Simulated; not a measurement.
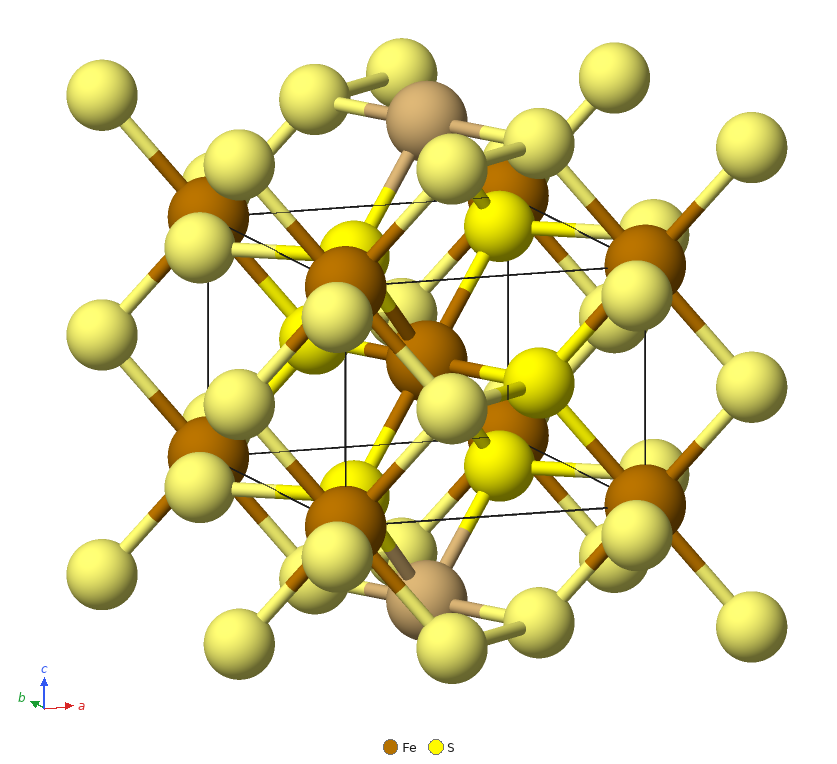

The crystal in a ball-and-stick representation, seen slightly off an axis. Atoms at the boundary of the conventional unit cell (the box) are drawn once for each face, edge or corner they touch. Every bond is drawn to its end, so some atoms lie outside the box, in fainter colours.

FeS2, space group Pnnm (No. 58), a = 4.431 Å, b = 5.401 Å, c = 3.379 Å, α = 90.00°, β = 90.00°, γ = 90.00°. The model was built from a structure listed in the Materials Project. Earlier steps of the study, as a rule a relaxation of our own, may have changed the cell and positions, so they can lie some per cent off the listed ones. It was the input of a calculation with the program.

This one geometry was computed with an electronic-structure code (DFT, plane waves, PAW) at six levels of theory: r2SCAN, LDA, PBE0, HSE06, dielectric-dependent PBE0 (fraction 1/eps_inf of PBE) and Hartree-Fock. It was relaxed beforehand with r2SCAN.

Which level gives the highest pressure at this volume, and what does that say about its equilibrium volume?

Highest: Hartree-Fock (36.2 GPa), which points to the largest equilibrium volume. Lowest, with the smallest volume: LDA (-10.0 GPa). Levels within 0.5 GPa of each other can't be told apart.

How does the band gap change with the level of theory?

LDA: a gap of 0.71 eV, indirect; dielectric-dependent PBE0 (fraction 1/eps_inf of PBE): a gap of 1.31 eV, indirect; r2SCAN: a gap of 1.34 eV, indirect; HSE06: a gap of 2.25 eV, indirect; PBE0: a gap of 2.96 eV, indirect; Hartree-Fock: a gap of 9.68 eV, indirect.

Collect the results in a table.

| level | cutoff (eV) | k-mesh of the run's cell | gap (eV) | pressure (GPa) |
| --- | --- | --- | --- | --- |
| r2SCAN | 500 | 6×6×8 | 1.34 | 0.0 |
| LDA | 420 | 6×6×8 | 0.71 | -10.0 |
| PBE0 | 420 | 4×4×4 | 2.96 | -0.4 |
| HSE06 | 420 | 4×4×4 | 2.25 | -0.5 |
| dielectric-dependent PBE0 (fraction 1/eps_inf of PBE) | 420 | 4×4×4 | 1.31 | -0.2 |
| Hartree-Fock | 420 | 4×4×4 | 9.68 | 36.2 |

Gaps are taken on the k-mesh, the band path or extra points of each run.

Cost: 6 timed runs behind this (inputs of 6 atoms) took 3.5 to 94 s of wall time each (median 63 s), on 4 threads of Arm Neoverse V2. Among them: LDA single point, 3.5 s; r2SCAN single point, 8.1 s; PBE0 single point, 62 s; HSE06 single point, 64 s. Launch command: `dft run input.yaml --threads 4 --pin off --max-ram 5529MiB --backend cpu --events-out ev --progress --plain --runs-dir out`. Each time covers all that its run computed. The hosts were shared, so the times are rough. The program was a development build.
